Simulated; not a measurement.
```yaml
crystal:
  lattice:
    - [0.00000, -8.09330, -7.66661]
    - [0.00000, 8.09330, -7.66661]
    - [9.35302, 0.00000, 7.66661]
  atoms:
    - { symbol: Cd, position: [0.79638, 0.46256, 0.25000] }
    - { symbol: Cd, position: [0.28726, 0.96713, 0.25000] }
    - { symbol: Cd, position: [0.67058, 0.83352, 0.49747] }
    - { symbol: Cd, position: [0.17211, 0.34441, 0.50317] }
    - { symbol: Cd, position: [0.05051, 0.71079, 0.76242] }
    - { symbol: Cd, position: [0.53810, 0.19837, 0.73758] }
    - { symbol: Cd, position: [0.42311, 0.58605, 0.00253] }
    - { symbol: Cd, position: [0.91894, 0.09124, 0.99683] }
    - { symbol: Cd, position: [0.21498, 0.54479, 0.25000] }
    - { symbol: Cd, position: [0.71357, 0.04803, 0.25000] }
    - { symbol: Cd, position: [0.08604, 0.92082, 0.50033] }
    - { symbol: Cd, position: [0.58804, 0.41972, 0.49985] }
    - { symbol: Cd, position: [0.46180, 0.79452, 0.74815] }
    - { symbol: Cd, position: [0.96365, 0.29637, 0.75185] }
    - { symbol: Cd, position: [0.83571, 0.67049, 0.99967] }
    - { symbol: Cd, position: [0.33819, 0.16987, 0.00015] }
    - { symbol: Te, position: [0.02588, 0.36006, 0.25000] }
    - { symbol: Te, position: [0.51559, 0.86192, 0.25000] }
    - { symbol: Te, position: [0.90556, 0.72928, 0.51137] }
    - { symbol: Te, position: [0.39785, 0.23668, 0.49955] }
    - { symbol: Te, position: [0.27975, 0.61157, 0.75608] }
    - { symbol: Te, position: [0.77367, 0.10549, 0.74392] }
    - { symbol: Te, position: [0.64419, 0.46791, 0.98863] }
    - { symbol: Te, position: [0.14830, 0.98713, 0.00045] }
    - { symbol: Te, position: [0.60870, 0.27553, 0.25000] }
    - { symbol: Te, position: [0.11073, 0.77331, 0.25000] }
    - { symbol: Te, position: [0.48415, 0.64843, 0.49966] }
    - { symbol: Te, position: [0.98727, 0.15744, 0.50422] }
    - { symbol: Te, position: [0.85652, 0.52287, 0.75239] }
    - { symbol: Te, position: [0.35414, 0.02048, 0.74761] }
    - { symbol: Te, position: [0.23449, 0.39877, 0.00034] }
    - { symbol: Te, position: [0.73305, 0.90322, 0.99578] }
    - { symbol: Cd, position: [0.78747, 0.78746, 0.25000] }
```

All numbers below come from DFT PBE, scalar-relativistic, plane waves, PAW.

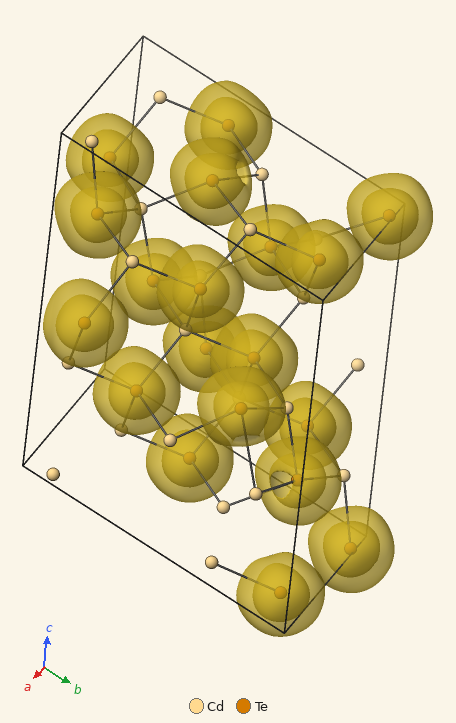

Cd17Te16 (cell with a defect). Isosurface of the ELF at 0.55 (yellow), seen slightly off an axis. Only the valence region is drawn (cores and ρ < 0.01 e/Å³ removed). Sticks mark near contacts.

In a PAW calculation such maps are meaningful between the atoms, not at the nuclei.

### Describe the localisation domains.

The ELF exceeds this value in 16 regions wrapped around Te (the valence shell of each), counted in one cell of 33 atoms. Regions shared between cells count once. Along the contacts the grid gives the following. Cd–Te (2.84 Å): the ELF is about 0.50 at the midpoint. Cd–Te (2.89 Å): the ELF is about 0.50 at the midpoint and 0.15 at its lowest between the atoms.

Time and hardware: the PBE relaxation behind this (33 atoms in its input) needed 6.1 min on 4 threads of Intel Xeon 6975P-C (Granite Rapids), with a peak memory of 5.4 GiB. The command was `dft run input.yaml --threads 4 --pin off --max-ram 10240MiB --backend cpu --events-out ev --progress --plain --runs-dir out`. The host was shared, and the program was a development build.
